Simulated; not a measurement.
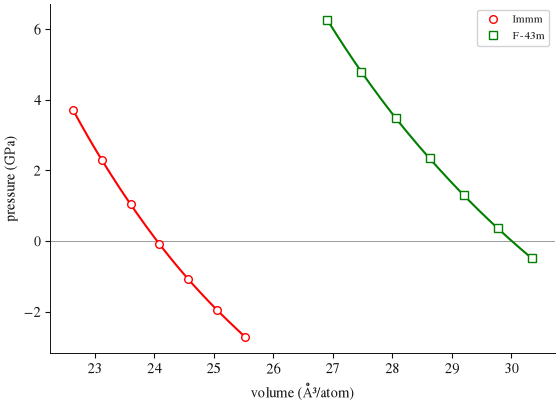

Figure. Pressure against volume, with one curve for each structure, for GaSb.

Settings that differ: Immm: k mesh 10×10×10; F-43m: k mesh 8×8×8.

The fitted equilibrium volumes, smallest first, are Immm 24.048, F-43m 30.008 Å³/atom. The fitted bulk moduli, smallest first, are F-43m 44.3, Immm 52.8 GPa. For Immm, the pressure falls from 3.70 GPa at volume 22.64 Å³/atom to −2.72 GPa at 25.53 Å³/atom, and changes sign near 24.05 Å³/atom. For F-43m, the pressure falls from 6.26 GPa at volume 26.91 Å³/atom to −0.49 GPa at 30.34 Å³/atom, and changes sign near 30.01 Å³/atom.

Computed with an electronic-structure code: all-electron LAPW DFT, no spin polarisation; energies at scaled volumes of the given cell, shape and fractions fixed, counted from the fit's minimum, third-order Birch-Murnaghan fit. Level: PBE.

- occupations: Fermi–Dirac
- smearing width: 0.05 eV
- potentials: all electron LAPW, scalar relativistic

Caveats: the atomic fractions, and in a volume scan the shape, are frozen while scaling, which makes layered, chain and framework solids too stiff.

Cost: of two timed runs behind this (PBE equation of state; inputs of 2 atoms), the shorter took 2.1 min of wall time and the longer 5.3 min, on one thread of Arm Neoverse V1 or Arm Neoverse V2. The hosts were shared, and the program was a development build.
